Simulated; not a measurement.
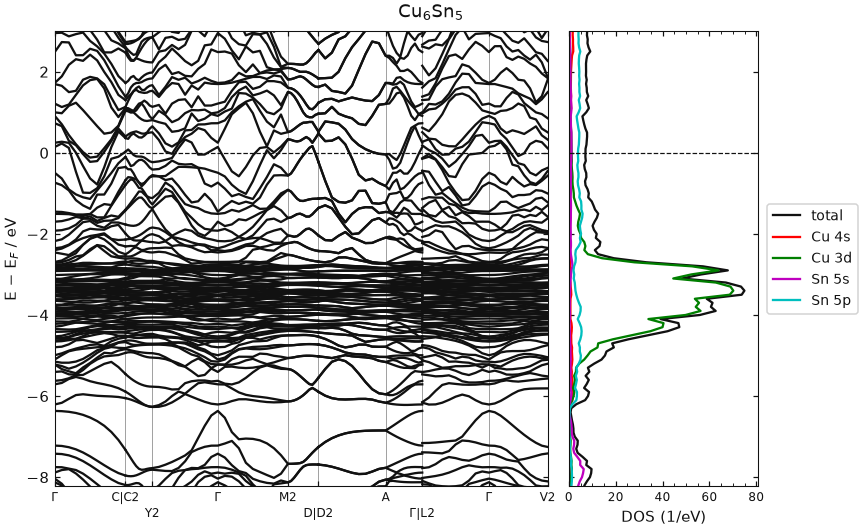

Band structure and density of states. Energies are counted from the Fermi level. The partial curves are projected on Löwdin-orthogonalised atomic shells.

The material is Cu₆Sn₅, space group C2/c (No. 15), 22 atoms in the cell.

Computed with an electronic-structure code: DFT PBEsol, scalar-relativistic, plane waves, PAW, no spin polarisation, 6×6×4 k mesh, 420 eV cutoff.

Does this material conduct, going by its bands?

A metal: 7 bands cross the Fermi level along this path.

What is the density of states at the Fermi level?

The density of states at the Fermi level is about 7.2 per eV and cell (mean within 0.25 eV), or 0.33 per atom.

The PBEsol single point behind this took 8.7 min on 4 threads of Intel Xeon Platinum 8259CL (Skylake/Cascade Lake). Shared host; development build.
